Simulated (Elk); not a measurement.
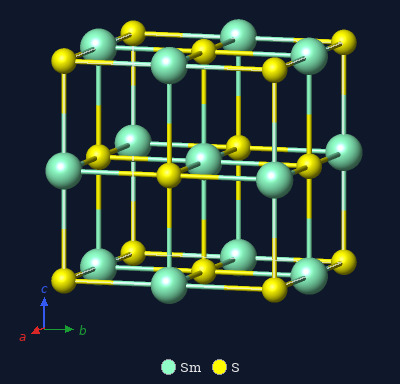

Shown here is a ball-and-stick view of the crystal, taken slightly off an axis. Lines trace the edges of the conventional unit cell.

Question: Count the atoms and give the formula.

Answer: SmS. The cell holds 4 Sm, 4 S, counting shared atoms by their share.

Question: Space group?

Answer: Fm-3m (No. 225), with Sm on 4b and S on 4a.

Question: Does the bonding give isolated units, chains, sheets or a framework?

Answer: The bonds build a three-dimensional framework.

The model was built from a structure listed in the Materials Project. Earlier steps of the study may have refined or changed the cell and positions. It went into a calculation with Elk.

Timing: the Elk run behind this (2 atoms in its input) needed 1.9 min of wall time on one thread of Intel Xeon 6975P-C (Granite Rapids). Launch command: `OMP_NUM_THREADS=1 elk`. The host was shared with other jobs, which can slow a run.
